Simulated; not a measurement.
System: MnO, space group R-3m (No. 166).

Input of the run:
```
crystal:
  lattice:
    - [0.0, 2.2695972285, 2.2695972285]
    - [2.2695972285, 0.0, 2.2695972285]
    - [4.4801717668, 4.4801717668, 0.0590226902]
  atoms:
    - { symbol: Mn, position: [0.0, 0.0, 0.0], spin: 4.7 }
    - { symbol: O, position: [0.5000000006, 0.5000000006, 0.2499999991] }
    - { symbol: Mn, position: [0.0, 0.0, 0.5], spin: -4.7 }
    - { symbol: O, position: [0.4999999994, 0.4999999994, 0.7500000009] }
basis:
  ecutwfc: 420
  ecutrho_ratio: 4
kpoints:
  mp_grid: { grid: [12, 12, 6] }
hamiltonian:
  xc: pbe
  hubbard: { sites: [{ species: Mn, l: d, u_eff: 3.9 }] }
scf:
  occupations: { method: gaussian, width: 0.05 }
  lower_state_search: "off"
output:
  forces: true
  stress: true
  eigenvalues: true
  populations: true
  hubbard: { sites: [{ species: Mn, l: d }] }
magnetization:
  spin_polarized: true
elastic:
  mode: relaxed_ion
  stencil: two_point
checkpoint:
  read: start.run
  write: ck
  compress: false
  write_wavefunctions: false
  write_every: 100000
```

Command:
```bash
dft run input.yaml --threads 4 --pin off --max-ram 7168MiB --backend cpu --events-out ev --progress --plain --runs-dir out
```

Computed with an electronic-structure code: plane-wave density functional theory, PAW datasets, Gaussian smearing 0.05 eV: elastic constants from the stress of strained cells with relaxed atoms, Voigt order in the Cartesian frame of the cell vectors, engineering shear strains. Level: PBE+U, collinear spin. Hubbard U_eff: Mn 3.9 eV. The state reached is antiferromagnetic.

| setting | value |
| --- | --- |
| PAW set | soft_2 |
| wave cutoff | 420 eV |
| k mesh | 12×12×6 |
| symmetry use | detected |

Describe the result: the Young's modulus as a function of direction in the xy, xz and yz planes.

Over all directions E runs from 124 to 191 GPa, a ratio of 1.54. E is 124 GPa along x, 124 GPa along y and 124 GPa along z, and 190 GPa along the body diagonal x + y + z. The Hill averages are K = 140 GPa and G = 60 GPa, Poisson's ratio 0.31; K/G = 2.31.

Stiffness matrix C (GPa), Voigt order:
```tsv
	xx	yy	zz	yz	xz	xy
xx	201.0	109.2	109.2	1.1	4.7	-4.7
yy	109.2	201.0	109.2	4.7	1.1	-4.7
zz	109.2	109.2	201.0	4.7	4.7	-1.1
yz	1.1	4.7	4.7	72.6	-1.3	1.3
xz	4.7	1.1	4.7	-1.3	72.6	1.3
xy	-4.7	-4.7	-1.1	1.3	1.3	72.6
```

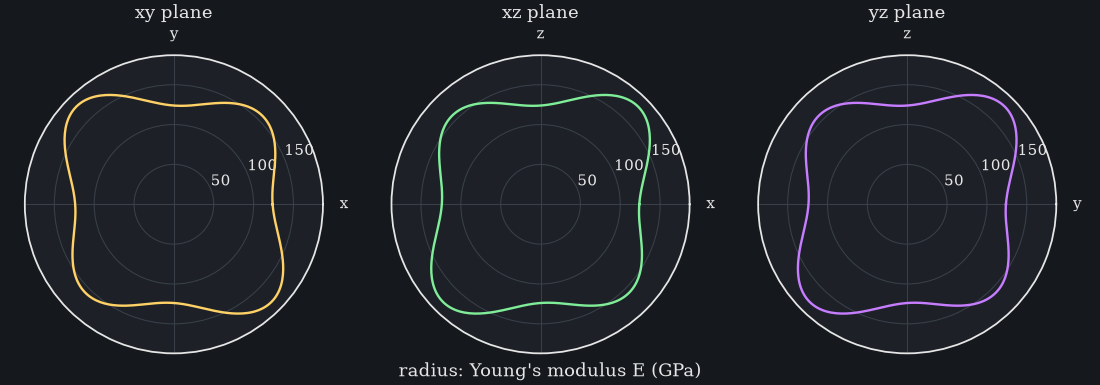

Note: state of the open shells carried from another run.

Time and hardware: a run of the PBE+U elastic-constant calculation behind this (4 atoms in its input) needed 64 s of wall time on 4 threads of Arm Neoverse V2, with a peak memory of 1 GiB. The host was shared with other jobs. The program was a development build.
